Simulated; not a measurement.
System: CaF₂, space group P4/mmm (No. 123).

Starting cell:
```
CELL_PARAMETERS angstrom
0.00000 0.00000 6.03921
-3.74710 -3.74710 3.01960
3.74710 -3.74710 3.01960
ATOMIC_POSITIONS crystal
Ca 0.25000 0.50000 0.50000
Ca 0.75000 0.50000 0.50000
Ca 0.25000 0.00000 0.00000
Ca 0.75000 0.00000 0.00000
F 0.25000 0.75000 0.75000
F 0.75000 0.75000 0.75000
F 0.25000 0.25000 0.25000
F 0.75000 0.25000 0.25000
F 0.00000 0.75000 0.25000
F 0.50000 0.75000 0.25000
F 0.00000 0.25000 0.75000
F 0.50000 0.25000 0.75000
```

Calculation: one atom of a crystal moved along a line, all else fixed, by plane-wave density functional theory with PAW datasets, free energies less that of the undisturbed cell, pressure positive in compression; scalar-relativistic. Level: PBE, no spin polarisation.

wave cutoff 420 eV; k mesh 6×6×6; occupations Gaussian; smearing width 0.05 eV; k shift (0, 0, 0) (mesh steps); start relaxed; moved atom 5; direction (0, 0.7786, −0.6275) (Cartesian unit vector).

Predict the energy change, force along the direction (sum over moved atoms) and pressure against displacement. The displacement takes the values −0.1000, −0.0333, 0.0000, 0.0667 Å.

The energy rises on both sides of the starting structure, which is therefore a minimum along this path. The energy change is 0.0232 eV/cell at displacement −0.1000 Å and 0.0102 eV/cell at 0.0667 Å; the lowest computed point is at displacement 0.0000 Å (0.0000 eV/cell). The force along the direction (sum over moved atoms) falls from 0.4707 eV/Å at displacement −0.1000 Å to −0.3083 eV/Å at 0.0667 Å, and changes sign near 0.000 Å. The pressure goes from 0.088 GPa at displacement −0.1000 Å to 0.037 GPa at 0.0667 Å, not monotonically, with a low of −0.003 GPa at 0.0000 Å.

| displacement (Å) | energy change (eV/cell) | force along the direction (sum over moved atoms) (eV/Å) | pressure (GPa) |
| --- | --- | --- | --- |
| −0.1000 | 0.0232 | 0.4707 | 0.088 |
| −0.0333 | 0.0025 | 0.1522 | 0.007 |
| 0.0000 | 0.0000 | 0.0000 | −0.003 |
| 0.0667 | 0.0102 | −0.3083 | 0.037 |

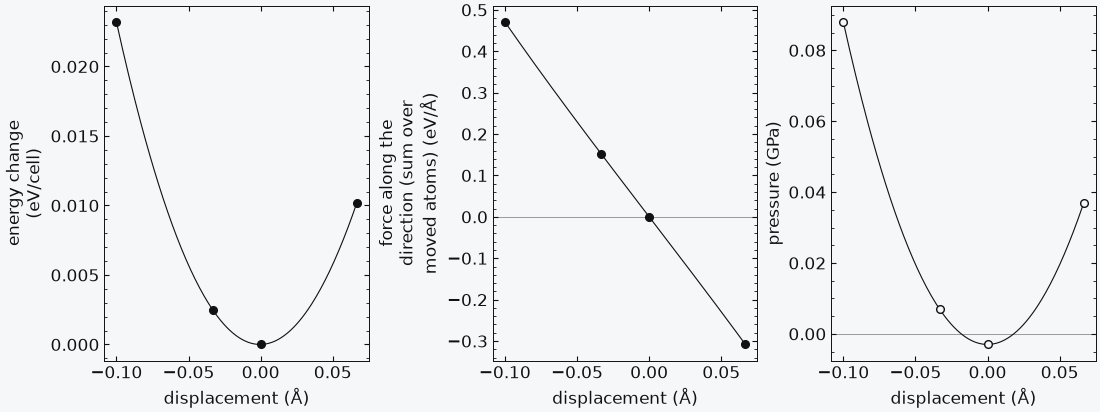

Cost: 4 of the runs behind this (PBE single point; inputs of 12 atoms) took 42 s to 2 min of wall time each, on one thread of AMD EPYC 7571. Launch command: `dft run input.yaml --threads 1 --pin off --max-ram 2560MiB --backend cpu --events-out ev --progress --plain --runs-dir out`. The hosts were shared, so the times are rough. The program was a development build.
